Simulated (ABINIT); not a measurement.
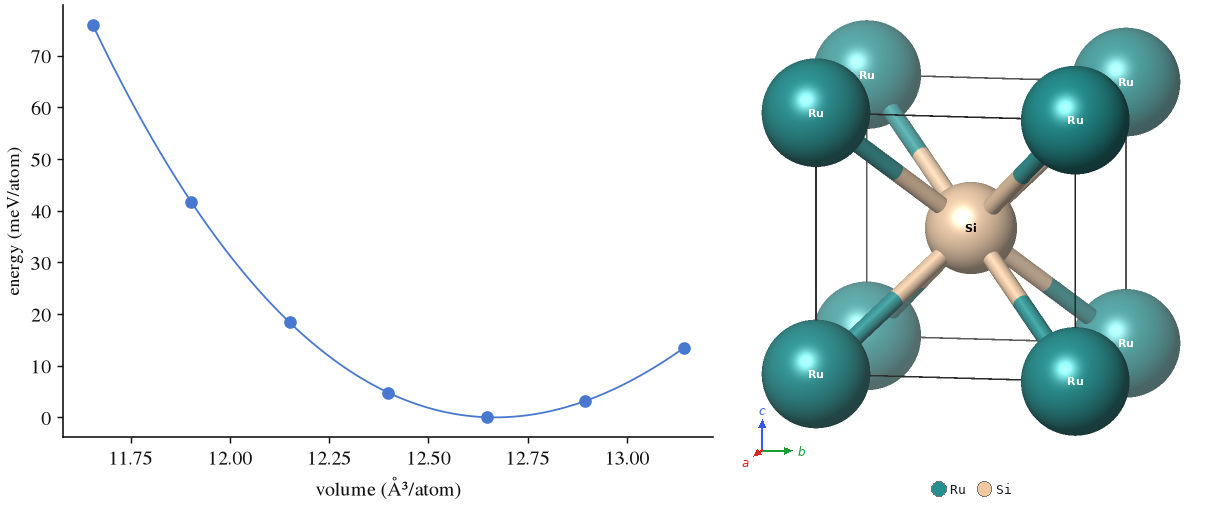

Plotted: energy against volume for SiRu, space group Pm-3m (No. 221). The conventional cell is drawn beside the plot.

Structure:
```cif
data_structure
_symmetry_space_group_name_H-M 'P 1'
_symmetry_Int_Tables_number 1
_cell_length_a 2.9161
_cell_length_b 2.9161
_cell_length_c 2.9161
_cell_angle_alpha 90.000
_cell_angle_beta 90.000
_cell_angle_gamma 90.000
_cell_volume 24.80
loop_
_atom_site_label
_atom_site_type_symbol
_atom_site_fract_x
_atom_site_fract_y
_atom_site_fract_z
_atom_site_occupancy
Ru1 Ru 0.00000 0.00000 0.00000 1
Si1 Si 0.50000 0.50000 0.50000 1
```

Computed with ABINIT 10.8.3: plane-wave DFT, no spin polarisation; energies at scaled volumes of the given cell, shape and fractions fixed, counted from the fit's minimum, third-order Birch-Murnaghan fit. Level: PBE.

k mesh 9×9×9; occupations Fermi–Dirac; smearing width 0.05 eV; potentials JTH PAW PBE v2.0; wave cutoff 408.2 eV; program settings ecut fine grid 816.342 eV.

This calculation gives: equilibrium volume 12.67 Å³/atom and bulk modulus 258 GPa.

Now Si is replaced by Ti on all its sites, which gives TiRu in the same structure. How do these quantities change?

The equilibrium volume rises from 12.67 to 14.66 Å³/atom (+16 %) and the bulk modulus falls from 258 to 215 GPa (−17 %).

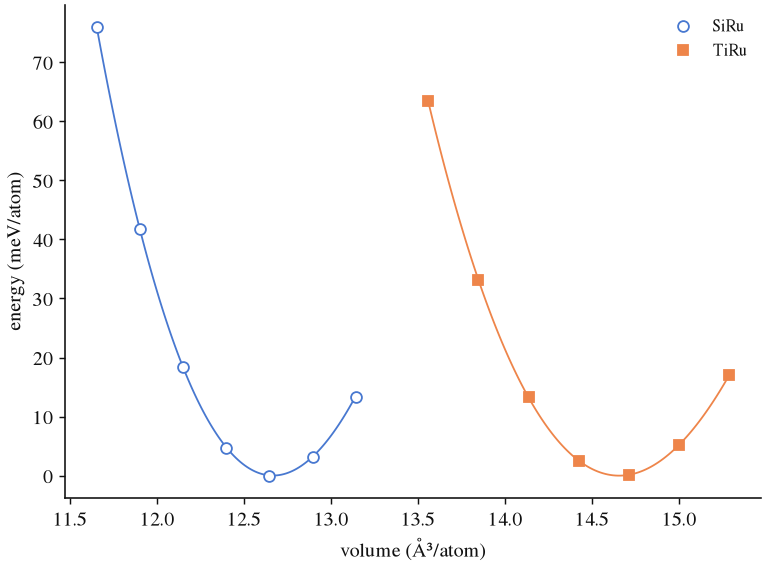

The two results together.

For both, limits of the calculation: pressures at fixed basis lie under the slope of the energies.

V0 and the bulk modulus come from third-order Birch–Murnaghan fits.

Run times: of two timed runs behind this (PBE equation of state; inputs of 2 atoms), the shorter took 64 s of wall time and the longer 77 s, on one thread of Arm Neoverse V1 or Arm Neoverse V2. Launch command: `abinit run.abi > log 2>&1`. The hosts were shared, so the times are rough.
